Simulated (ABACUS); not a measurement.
**Run report: GaN, geometry relaxation (part 2 of 4)**

Continued. System: GaN (4 atoms in the cell). Method: Kohn-Sham DFT of a periodic cell, LDA-PW92, GBRV ultrasoft 1.5 LDA, no spin polarisation (ABACUS 3.10.1); cutoff 544.23 eV, 8×8×4 k-mesh, fermi-dirac of 0.05 eV. The structure derives from an entry of the Crystallography Open Database.

Geometry of the input (Å; fractional positions):
```
3.1800  0.0000  0.0000
-1.5900  2.7540  0.0000
0.0000  0.0000  5.1660
Ga 0.6667  0.3333  0.5000
Ga 0.3333  0.6667  0.0000
N  0.6667  0.3333  0.8750
N  0.3333  0.6667  0.3750
```

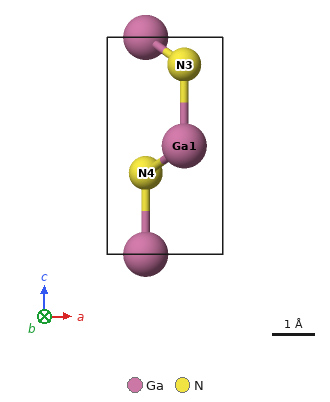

Fig. 1: The input geometry (ball-and-stick view of the cell of the calculation, along the b axis; atoms are numbered from 1 in the order of the input).

Log, continued
```
 PW ALGORITHM --------------- ION=   1  ELEC=   7--------------------------------

 Density error is 2.25721909335e-06
                          Error Threshold = 4.048943707e-07
----------------------------------------------------------
     Energy           Rydberg                 eV
----------------------------------------------------------
 E_KohnSham     -870.4564666169      -11843.1678069370
 E_Harris       -870.4122824694      -11842.5666507700
 E_Fermi        0.8565257645         11.6536308808
----------------------------------------------------------

 PW ALGORITHM --------------- ION=   1  ELEC=   8--------------------------------

 Density error is 5.2434419763e-07
                          Error Threshold = 4.70253977782e-09
----------------------------------------------------------
     Energy           Rydberg                 eV
----------------------------------------------------------
 E_KohnSham     -870.4564676031      -11843.1678203549
 E_Harris       -870.4788506992      -11843.4723580010
 E_Fermi        0.8566613771         11.6554759850
----------------------------------------------------------

 PW ALGORITHM --------------- ION=   1  ELEC=   9--------------------------------

 Density error is 2.07899449327e-09
                          Error Threshold = 1.09238374506e-09
----------------------------------------------------------
     Energy           Rydberg                 eV
----------------------------------------------------------
 E_KohnSham     -870.4564677313      -11843.1678220990
 E_KS(sigma->0) -870.4564677313      -11843.1678220990
 E_Harris       -870.4551734822      -11843.1502129371
 E_band         -70.2002829792       -955.1238497295
 E_one_elec     -672.4503377092      -9149.1562148699
 E_Hartree      361.2225460875       4914.6848728583
 E_xc           -106.4774676792      -1448.7002690479
 E_Ewald        -452.7512084304      -6159.9962110394
 E_entropy(-TS) -0.0000000000        -0.0000000001
 E_descf        0.0000000000         0.0000000000
 E_exx          0.0000000000         0.0000000000
 E_Fermi        0.8566138860         11.6548298351
----------------------------------------------------------

 charge density convergence is achieved
 final etot is -11843.167822 eV
 EFERMI = 11.654829835 eV

 STATE ENERGY(eV) AND OCCUPATIONS    NSPIN == 1
[... levels at 8 further k points ...]

------------------------------------------------------------------------------------------
 TOTAL-FORCE (eV/Angstrom)
------------------------------------------------------------------------------------------
                       Ga1         0.0000000000         0.0000000000        -0.1258009433
                       Ga2         0.0000000000         0.0000000000        -0.1258009433
                        N1         0.0000000000         0.0000000000         0.1258009433
                        N2         0.0000000000         0.0000000000         0.1258009433
------------------------------------------------------------------------------------------

----------------------------------------------------------------
 TOTAL-STRESS (KBAR)
----------------------------------------------------------------
       -52.4467643360        -0.0000000000         0.0000000000
         0.0000000000       -52.4467643360         0.0000000000
         0.0000000000        -0.0000000000       -31.0254907317
----------------------------------------------------------------
 TOTAL-PRESSURE: -45.306340 KBAR

 Largest gradient in force is 0.125801 eV/A.
 Threshold is 0.020000 eV/A.

 Largest gradient in stress is 52.446764 kbar.
 Threshold is 0.500000 kbar.

 Relaxation is not converged yet!
DIRECT COORDINATES
    atom                   x                   y                   z     mag                  vx                  vy                  vz
taud_Ga1            0.6666666667        0.3333333333        0.4987824139  0.0000        0.0000000000        0.0000000000        0.0000000000
taud_Ga2            0.3333333333        0.6666666667        0.9987824139  0.0000        0.0000000000        0.0000000000        0.0000000000
taud_N1            0.6666666667        0.3333333333        0.8762175861  0.0000        0.0000000000        0.0000000000        0.0000000000
taud_N2            0.3333333333        0.6666666667        0.3762175861  0.0000        0.0000000000        0.0000000000        0.0000000000

                          Volume (Bohr^3) = 290.886444
                             Volume (A^3) = 43.104872

 Lattice vectors: (Cartesian coordinate: in unit of a_0)
            +0.981488           +0.000000           +0.000000
            -0.490744           +0.849993           +0.000000
            +0.000000           +0.000000           +1.606738
 Reciprocal vectors: (Cartesian coordinate: in unit of 2 pi/a_0)
            +1.018861           +0.588240           -0.000000
            -0.000000           +1.176480           -0.000000
            +0.000000           -0.000000           +0.622379

 -------------------------------------------
 STEP OF RELAXATION : 2
 -------------------------------------------

[... set-up of the moved cell ...]

 PW ALGORITHM --------------- ION=   2  ELEC=   1--------------------------------
 Notice: Threshold on eigenvalues was too large.
 hsover_error=0.480000 > DRHO=0.003083
 Origin diag ethr = 0.010000
 New diag ethr = 0.000006

 Density error is 0.002511025666
                          Error Threshold = 0.000006423920
----------------------------------------------------------
     Energy           Rydberg                 eV
----------------------------------------------------------
 E_KohnSham     -870.4554887744      -11843.1545027066
 E_Harris       -869.3116704646      -11827.5920562171
 E_Fermi        0.9197069015         12.5132543502
----------------------------------------------------------

[... 4 further cycles ...]
 PW ALGORITHM --------------- ION=   2  ELEC=   6--------------------------------

 Density error is 0.000000003420
                          Error Threshold = 0.000000000116
----------------------------------------------------------
     Energy           Rydberg                 eV
----------------------------------------------------------
 E_KohnSham     -870.4563966887      -11843.1668555153
 E_KS(sigma->0) -870.4563966887      -11843.1668555153
 E_Harris       -870.4557179899      -11843.1576213441
 E_band         -67.5433665478       -918.9746471521
 E_one_elec     -660.2683158810      -8983.4113048451
 E_Hartree      356.5570615167       4851.2076987632
 E_xc           -106.6271075993      -1450.7362246101
 E_Ewald        -460.1180347251      -6260.2270248233
 E_entropy(-TS) -0.0000000000        -0.0000000000
 E_descf        0.0000000000         0.0000000000
 E_exx          0.0000000000         0.0000000000
 E_Fermi        0.9234251450         12.5638436487
----------------------------------------------------------

 charge density convergence is achieved
 final etot is -11843.16685551529 eV
 EFERMI = 12.56384364873 eV

 STATE ENERGY(eV) AND OCCUPATIONS    NSPIN == 1
[... levels at 8 further k points ...]

------------------------------------------------------------------------------------------
 TOTAL-FORCE (eV/Angstrom)
------------------------------------------------------------------------------------------
                       Ga1         0.0000000000         0.0000000000         0.1068017937
                       Ga2         0.0000000000         0.0000000000         0.1068017937
                        N1         0.0000000000         0.0000000000        -0.1068017937
                        N2         0.0000000000         0.0000000000        -0.1068017937
------------------------------------------------------------------------------------------

----------------------------------------------------------------
 TOTAL-STRESS (KBAR)
----------------------------------------------------------------
        61.8787642842         0.0000000000         0.0000000000
         0.0000000000        61.8787642842        -0.0000000000
         0.0000000000         0.0000000000        35.8677935748
----------------------------------------------------------------
 TOTAL-PRESSURE: 53.208441 KBAR

 Largest gradient in force is 0.106802 eV/A.
 Threshold is 0.020000 eV/A.

 Largest gradient in stress is 61.878764 kbar.
 Threshold is 0.500000 kbar.

 Relaxation is not converged yet!
DIRECT COORDINATES
    atom                   x                   y                   z     mag                  vx                  vy                  vz
taud_Ga1            0.6666666667        0.3333333333        0.4993947055  0.0000        0.0000000000        0.0000000000        0.0000000000
taud_Ga2            0.3333333333        0.6666666667        0.9993947055  0.0000        0.0000000000        0.0000000000        0.0000000000
taud_N1            0.6666666667        0.3333333333        0.8756052945  0.0000        0.0000000000        0.0000000000        0.0000000000
taud_N2            0.3333333333        0.6666666667        0.3756052945  0.0000        0.0000000000        0.0000000000        0.0000000000

                          Volume (Bohr^3) = 298.001761
                             Volume (A^3) = 44.159252

 Lattice vectors: (Cartesian coordinate: in unit of a_0)
            +0.990695           +0.000000           +0.000000
            -0.495348           +0.857967           +0.000000
            +0.000000           +0.000000           +1.615586
 Reciprocal vectors: (Cartesian coordinate: in unit of 2 pi/a_0)
            +1.009392           +0.582773           -0.000000
            -0.000000           +1.165546           -0.000000
            +0.000000           -0.000000           +0.618970

 -------------------------------------------
 STEP OF RELAXATION : 3
 -------------------------------------------

[... set-up of the moved cell ...]

 PW ALGORITHM --------------- ION=   3  ELEC=   1--------------------------------
 Notice: Threshold on eigenvalues was too large.
 hsover_error=0.480000 > DRHO=0.005740
 Origin diag ethr = 0.010000
 New diag ethr = 0.000012

 Density error is 0.005838089336
                          Error Threshold = 0.000011958781
----------------------------------------------------------
     Energy           Rydberg                 eV
----------------------------------------------------------
 E_KohnSham     -870.4555825758      -11843.1557789403
 E_Harris       -872.2292618449      -11867.2879234242
 E_Fermi        0.9026253979         12.2808485703
----------------------------------------------------------

[... 4 further cycles ...]
 PW ALGORITHM --------------- ION=   3  ELEC=   6--------------------------------

 Density error is 0.000000004662
                          Error Threshold = 0.000000000200
----------------------------------------------------------
     Energy           Rydberg                 eV
----------------------------------------------------------
 E_KohnSham     -870.4577633313      -11843.1854496411
 E_KS(sigma->0) -870.4577633313      -11843.1854496410
 E_Harris       -870.4574303721      -11843.1809194994
 E_band         -68.8820118161       -937.1878504021
 E_one_elec     -666.3640530567      -9066.3480639454
 E_Hartree      358.8861626058       4882.8967447937
 E_xc           -106.5513825010      -1449.7059317906
 E_Ewald        -456.4284903794      -6210.0281986987
 E_entropy(-TS) -0.0000000000        -0.0000000000
 E_descf        0.0000000000         0.0000000000
 E_exx          0.0000000000         0.0000000000
 E_Fermi        0.8970841350         12.2054558208
----------------------------------------------------------

 charge density convergence is achieved
 final etot is -11843.18544964105 eV
 EFERMI = 12.20545582079 eV

 STATE ENERGY(eV) AND OCCUPATIONS    NSPIN == 1
[... levels at 8 further k points ...]

------------------------------------------------------------------------------------------
 TOTAL-FORCE (eV/Angstrom)
------------------------------------------------------------------------------------------
                       Ga1         0.0000000000         0.0000000000         0.0147200597
                       Ga2         0.0000000000         0.0000000000         0.0147200597
                        N1         0.0000000000         0.0000000000        -0.0147200597
                        N2         0.0000000000         0.0000000000        -0.0147200597
------------------------------------------------------------------------------------------

----------------------------------------------------------------
 TOTAL-STRESS (KBAR)
----------------------------------------------------------------
         0.5495224700         0.0000000000         0.0000000000
         0.0000000000         0.5495224700         0.0000000000
        -0.0000000000        -0.0000000000         0.4891249418
----------------------------------------------------------------
 TOTAL-PRESSURE: 0.529390 KBAR

 Largest gradient in force is 0.014720 eV/A.
 Threshold is 0.020000 eV/A.

 Largest gradient in stress is 0.549522 kbar.
 Threshold is 0.500000 kbar.

 Relaxation is not converged yet!
DIRECT COORDINATES
    atom                   x                   y                   z     mag                  vx                  vy                  vz
taud_Ga1            0.6666666667        0.3333333333        0.4995237142  0.0000        0.0000000000        0.0000000000        0.0000000000
taud_Ga2            0.3333333333        0.6666666667        0.9995237142  0.0000        0.0000000000        0.0000000000        0.0000000000
taud_N1            0.6666666667        0.3333333333        0.8754762858  0.0000        0.0000000000        0.0000000000        0.0000000000
taud_N2            0.3333333333        0.6666666667        0.3754762858  0.0000        0.0000000000        0.0000000000        0.0000000000

                          Volume (Bohr^3) = 298.148621
                             Volume (A^3) = 44.181015

 Lattice vectors: (Cartesian coordinate: in unit of a_0)
            +0.990864           +0.000000           +0.000000
            -0.495432           +0.858113           +0.000000
            +0.000000           +0.000000           +1.615831
 Reciprocal vectors: (Cartesian coordinate: in unit of 2 pi/a_0)
            +1.009220           +0.582674           -0.000000
            -0.000000           +1.165347           -0.000000
            +0.000000           -0.000000           +0.618876

 -------------------------------------------
 STEP OF RELAXATION : 4
 -------------------------------------------

[... set-up of the moved cell ...]

 PW ALGORITHM --------------- ION=   4  ELEC=   1--------------------------------
 Notice: Threshold on eigenvalues was too large.
 hsover_error=0.480000 > DRHO=0.000598
 Origin diag ethr = 0.010000
 New diag ethr = 0.000001

 Density error is 0.000559909654
                          Error Threshold = 0.000001245466
----------------------------------------------------------
     Energy           Rydberg                 eV
----------------------------------------------------------
 E_KohnSham     -870.4575614382      -11843.1827027442
 E_Harris       -869.9090508857      -11835.7198338173
 E_Fermi        0.8945099165         12.1704317814
----------------------------------------------------------

[... 4 further cycles ...]
 PW ALGORITHM --------------- ION=   4  ELEC=   6--------------------------------

 Density error is 0.000000000892
                          Error Threshold = 0.000000000024
----------------------------------------------------------
     Energy           Rydberg                 eV
```

Command: `OMP_NUM_THREADS=1 mpirun -np 4 abacus > log`.
